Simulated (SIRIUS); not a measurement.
**Energy of BN along an even scaling of the cell**

System: BN (4 atoms in the cell).
Method: Kohn-Sham DFT of a periodic cell, PBE, dojo-sr-pbe-0.4.1-standard, no spin polarisation (SIRIUS 7.10.0).

The 7 runs differ only in the geometry, by an even scaling of the cell at fixed fractional positions. The structure derives from a Materials Project entry.

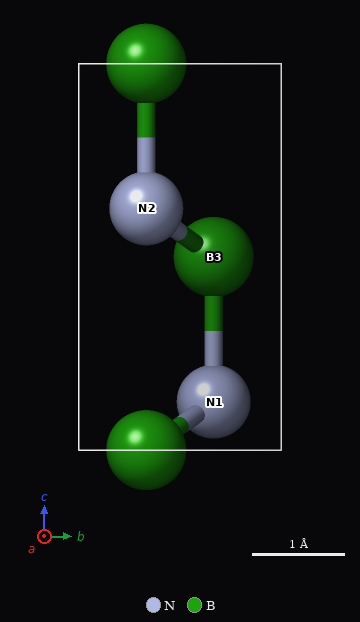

Figure 1. The structure of run 4 (ball-and-stick view of the cell of the calculation, along the a axis; atoms are numbered from 1 in the order of the input).

**Input of run 4**
```
{
  "control": {
    "processing_unit": "cpu",
    "verbosity": 2,
    "num_bands_to_print": 15,
    "print_forces": true,
    "print_stress": true
  },
  "parameters": {
    "electronic_structure_method": "pseudopotential",
    "xc_functionals": ["XC_GGA_X_PBE", "XC_GGA_C_PBE"],
    "gk_cutoff": 9.2,
    "pw_cutoff": 18.4,
    "ngridk": [12, 12, 6],
    "shiftk": [0, 0, 0],
    "smearing": "fermi_dirac",
    "smearing_width": 0.0018374661,
    "num_bands": 15,
    "num_mag_dims": 0,
    "num_dft_iter": 100,
    "energy_tol": 1e-08,
    "density_tol": 1e-06
  },
  "iterative_solver": {
    "type": "davidson",
    "min_tolerance": 1e-09,
    "tolerance_scale": [0.1, 0.25]
  },
  "mixer": {
    "type": "anderson",
    "beta": 0.7,
    "max_history": 8
  },
  "settings": {
    "tol_ne": 1e-10,
    "pseudo_grid_cutoff": 6.5
  },
  "unit_cell": {
    "lattice_vectors": [
      [4.826246386049, 0.0, 0.0],
      [-2.413123193119, 4.179651975235, 0.0],
      [0.0, 0.0, 7.987598318505]
    ],
    "atom_coordinate_units": "lattice",
    "atom_types": ["N", "B"],
    "atom_files": {
      "B": "B.json",
      "N": "N.json"
    },
    "atoms": {
      "N": [
        [0.3333333333, 0.6666666667, 0.125276],
        [0.6666666667, 0.3333333333, 0.625276]
      ],
      "B": [
        [0.3333333333, 0.6666666667, 0.499724],
        [0.6666666667, 0.3333333333, 0.999724]
      ]
    }
  }
}
```

Command:
```bash
upf_to_json B.upf
upf_to_json N.upf
OMP_NUM_THREADS=1 sirius.scf --input=sirius.json --output=out.json --task=0
```

Lattice vectors (Å) and fractional positions of run 4:
```
   2.553940    0.000000    0.000000
  -1.276970    2.211777    0.000000
   0.000000    0.000000    4.226855
N   0.333333  0.666667  0.125276
N   0.666667  0.333333  0.625276
B   0.333333  0.666667  0.499724
B   0.666667  0.333333  0.999724
```

Run 2 differs from it as follows:
```diff
-      [4.826246386049, 0.0, 0.0],
-      [-2.413123193119, 4.179651975235, 0.0],
-      [0.0, 0.0, 7.987598318505]
+      [4.761018844332, 0.0, 0.0],
+      [-2.38050942226, 4.123163267135, 0.0],
+      [0.0, 0.0, 7.879644567242]
```

**Results, with one run withheld**

```csv
run,volume per atom (Å³),"free energy per atom, from the lowest run given (meV)",pressure (GPa),gap on the mesh (eV)
1,5.611,26.48,25.27,5.18
2,5.730,?,?,?
3,5.850,2.56,7.38,5.24
4,5.969,0.00,−0.38,5.27
5,6.088,2.95,−7.45,5.30
6,6.208,10.93,−13.88,5.32
7,6.327,23.49,−19.73,5.34
```

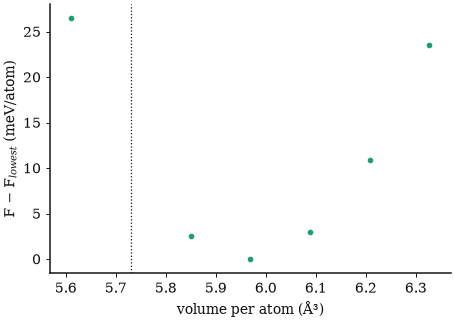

Figure 2. Free energy per atom of the runs given; the dotted line marks run 2.

Estimate the energy of run 2 from the others.

A cubic polynomial in V^(−2/3) (the Birch–Murnaghan form), fitted to the 6 runs given, misses them by at most 0.02 meV per atom. With x = V^(−2/3) − 0.30282 Å⁻², it reads F = 0.27214 − 430.64 x + 1.6865e+05 x² − 1.0545e+05 x³ (meV per atom). At run 2 it gives 11.24 meV per atom, and the run itself gives 11.19. The slope of the fit gives a pressure −dF/dV of 15.93 GPa there, and the run prints 15.90 GPa. The fit has its minimum at 5.963 Å³ per atom, where V d²F/dV² gives 372 GPa. Cell shape and fractional positions are held, so this is the stiffness under even scaling; the relaxed bulk modulus wasn't computed. The gap on the mesh goes, without turning, from 5.18 eV in run 1 to 5.34 eV in run 7; run 2 has 5.21 eV. These are gaps of this functional on this mesh, which can miss the band edges; they aren't the measured gap.

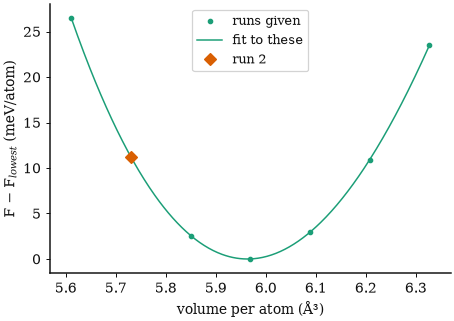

Figure 3. The fit and the withheld run.

**Some lines of the output (run 2)**
```
[...]
[find] band gap (eV)                  :       5.21389975
[find] Efermi                         :       0.55648063
[find] Total energy                   :     -26.80121473 (Ha),     -53.60242947 (Ry)
[find] Free energy (E-TS)             :     -26.80121473 (Ha),     -53.60242947 (Ry)
[find] band gap (eV)                  :       5.21374623
[find] Efermi                         :       0.55648298
[find] Total energy                   :     -26.80121474 (Ha),     -53.60242947 (Ry)
[find] Free energy (E-TS)             :     -26.80121474 (Ha),     -53.60242947 (Ry)
[find] band gap (eV)                  :       5.21370293
[find] Efermi                         :       0.55648371
[find] Total energy                   :     -26.80121474 (Ha),     -53.60242948 (Ry)
[find] Free energy (E-TS)             :     -26.80121474 (Ha),     -53.60242948 (Ry)
[find] band gap (eV)                  :       5.21370133
[find] Efermi                         :       0.55648377
```

Timing: 7 timed runs behind this (PBE single point; inputs of 4 atoms) took 33 to 39 s of wall time each (median 33 s), on one thread of Arm Neoverse V2. The hosts were shared with other jobs, which can slow a run.
